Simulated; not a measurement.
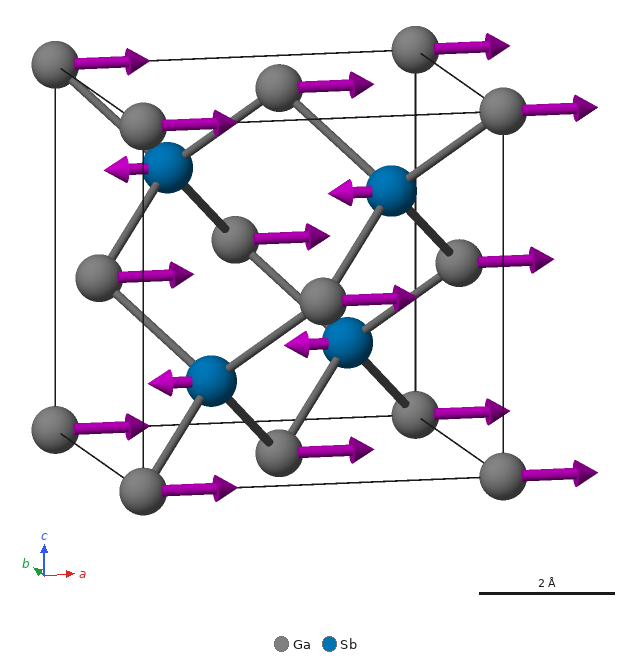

The lowest optical mode of crystalline GaSb relaxed at 30 GPa, space group F-43m (No. 216), at the zone centre. The purple arrows are the displacements of the atoms (eigenvector over the root of the mass), of arbitrary overall length and sign. Style: ball-and-stick. Shown: the conventional cell (4 times the calculation's cell), slightly off an axis. Lengths and directions refer to the drawn axes.

Theory: DFT LDA, scalar-relativistic, plane waves, PAW.

Input file:
```yaml
crystal:
  lattice:
    - [0.0, 2.7549924971, 2.7549924971]
    - [2.7549924971, 0.0, 2.7549924971]
    - [2.7549924971, 2.7549924971, 0.0]
  atoms:
    - { symbol: Ga, position: [0.0, 0.0, 0.0] }
    - { symbol: Sb, position: [0.75, 0.75, 0.75] }
basis:
  ecutwfc: 420
kpoints:
  mp_grid: { grid: [12, 12, 12] }
hamiltonian:
  xc: lda
scf:
  occupations: { method: fermi_dirac, width: 0.15 }
output:
  eigenvalues: true
phonons:
  method: dfpt
  eigenvectors: true
```

Launched with:
```bash
dft run input.yaml --threads 1 --pin off --max-ram 3072MiB --backend cpu --events-out ev --progress --plain --runs-dir out
```

Frequencies are those without the non-analytic (LO–TO) term.

Is this crystal at a minimum with respect to the drawn distortion?

Yes: this softest mode has a real frequency, and so have all others here. That speaks for this wave vector alone: the rest of the zone isn't judged here. This is the T₂ mode (triply degenerate; one member of the set is drawn) at 312 cm⁻¹, the only optical level, infrared- and Raman-active by symmetry. The Ga sublattice moves against the Sb sublattice, along a; the kinetic energy is shared as Ga 64 %, Sb 36 %.

Cost: the LDA phonon run behind this took 46 s on one thread of Arm Neoverse V1, with a peak memory of 0.68 GiB. The host was shared, so the time is rough. The program was a development build.
